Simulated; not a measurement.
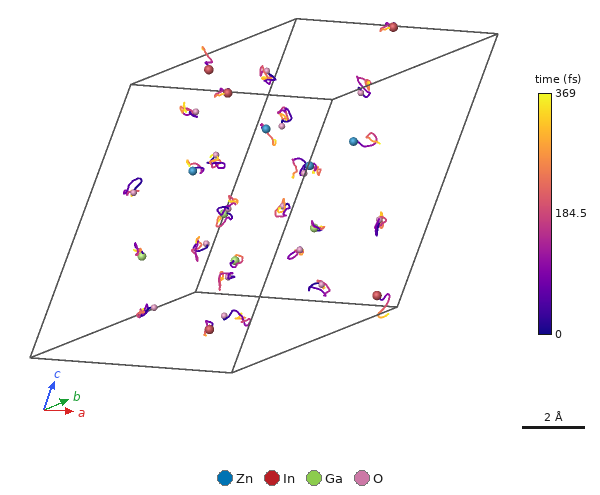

A Born-Oppenheimer molecular dynamics run of a 28-atom cell of ZnInGaO4, 369 fs long. It starts from the last geometry of an earlier run, with fresh velocities. Lines trace each atom's path, coloured by time; spheres stand at the starting positions. Seen from a free direction in the reduced simulation cell.

Level of theory: DFT PBE, scalar-relativistic, plane waves, PAW. Run with plane-wave cutoff 420 eV; k-point mesh 2 × 2 × 2; Fermi-Dirac smearing 0.17 eV; low-accuracy preset; volume 1.15 times that of the reference cell; Langevin thermostat (NVT); set temperature 1600 K, then to 300 K over 277 steps, then to 300 K over 92 steps; time step 1 fs; friction 0.02 per fs.

**Describe the motion.**

In the second half of the run the atoms are, in the root-mean-square, this far from where they began (common drift taken out): In 0.58 Å, Zn 0.56 Å, O 0.41 Å, Ga 0.31 Å. Against the typical shortest distance between atoms in the first frame, about 1.9 Å these are wide excursions, but the first-neighbour bonds of the start all hold: the network flexes, or its layers or units shift against each other, without breaking.

Limits of the set-up: the program's low-accuracy preset was used.

Cost: 41 min on 4 threads of Arm Neoverse V1, on a shared host, peak memory 1.9 GiB.

PAW datasets: the set soft_1.
